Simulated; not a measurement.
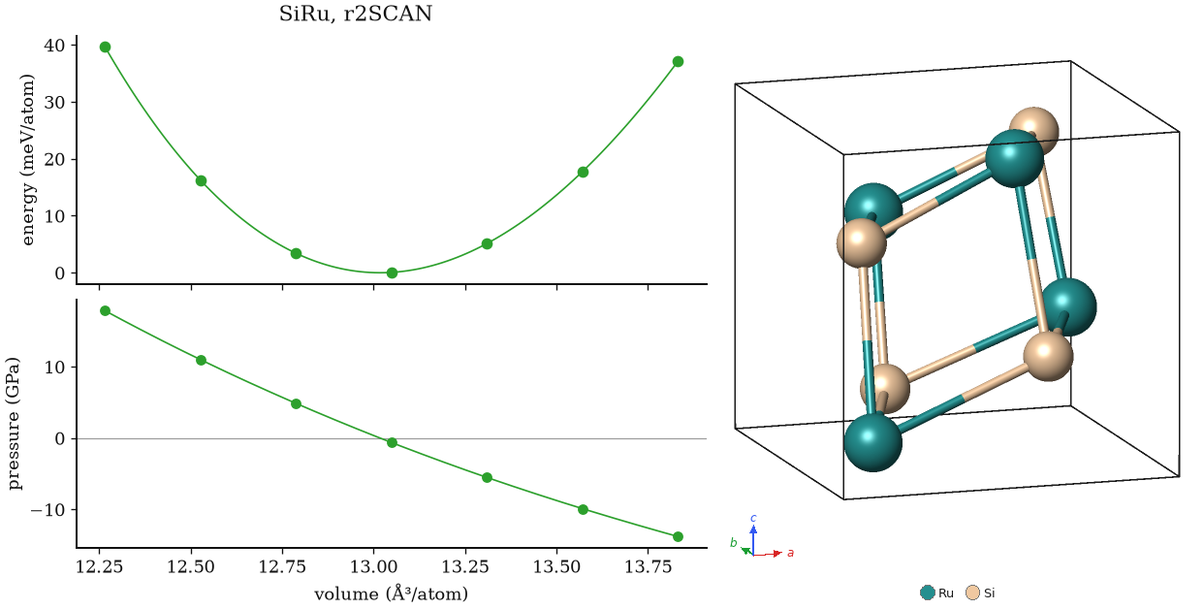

The picture above shows the energy and pressure against volume for SiRu, space group P2_13 (No. 198). The conventional cell is drawn beside the plot.

Cell as given: a = 4.709 Å, b = 4.709 Å, c = 4.709 Å, α = 90.00°, β = 90.00°, γ = 90.00°; 8 atoms.

How it was computed, with an electronic-structure code: plane-wave DFT, no spin polarisation; energies at scaled volumes of the given cell, shape and fractions fixed, counted from the fit's minimum, third-order Birch-Murnaghan fit. Level: r2SCAN.

k mesh 6×6×6; occupations Fermi–Dirac; smearing width 0.05 eV; potentials built-in PAW; wave cutoff 500 eV; density cutoff 2000 eV.

### How stiff is the solid, and where is its volume at rest?

A third-order Birch–Murnaghan fit gives V0 = 13.02 Å³/atom, B0 = 262 GPa and B′ = 4.6.

### What does the pressure do across the range?

It falls from 17.85 GPa at volume 12.27 Å³/atom to −13.81 GPa at 13.83 Å³/atom, and changes sign near 13.02 Å³/atom.

Limits of the calculation: the atomic fractions, and in a volume scan the shape, are frozen while scaling, which makes layered, chain and framework solids too stiff.

Run time: the r2SCAN equation of state behind this (8 atoms in its input) took 82 s on 4 threads of Arm Neoverse V1. The host was shared with other jobs. The program was a development build.
